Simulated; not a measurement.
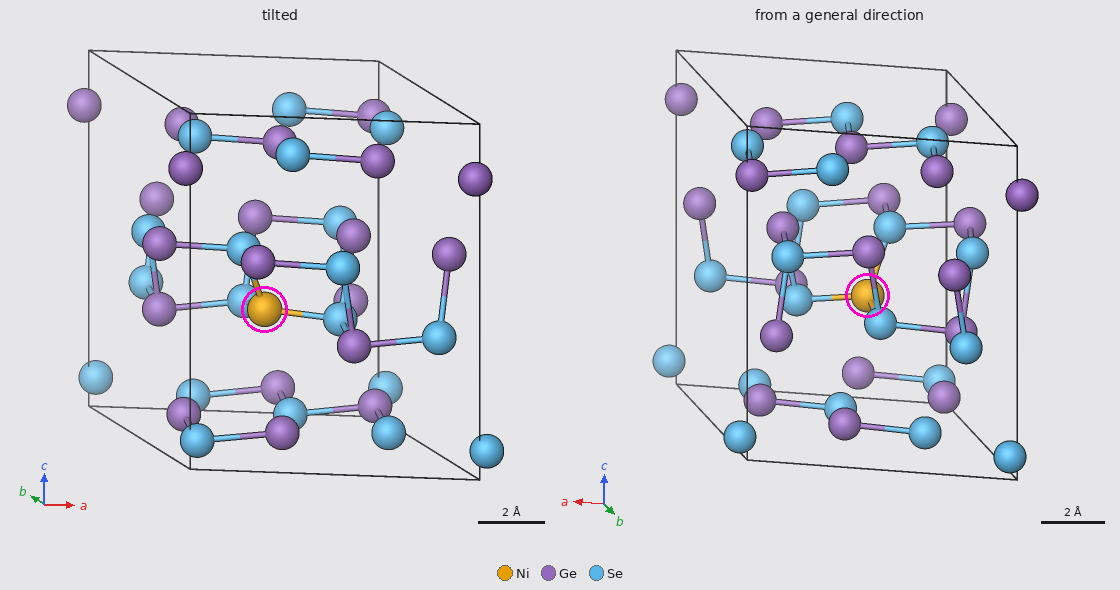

Ball-and-stick drawing of the structure, looking slightly off an axis and from a general direction. One supercell is framed, with atoms on its boundary repeated. The host is GeSe, in a cell of 32 sites, and the cell is neutral. A ring marks the defect's site.

What imperfection does the supercell contain?

Answer. Nickel on a germanium site (a substitutional impurity). It is bonded to three Se in a trigonal pyramidal arrangement at about 2.3 Å.

Method used: DFT PBE, scalar-relativistic, plane waves, PAW. It ran with a basis cut at 420 eV, 2×2×2 k-mesh, Gaussian smearing of 0.01 eV, collinear spins.

Is the defect magnetic?

Answer. Yes, a net moment of 2.0 μB per cell in this solution.

The atoms were relaxed in the host's cell with DFT PBE, scalar-relativistic, plane waves, PAW.

The PBE relaxation behind this (32 atoms in its input) took 5.3 min on 4 threads of Arm Neoverse V1, with a peak memory of 4.7 GiB. The machine was shared, and the program was a development build.
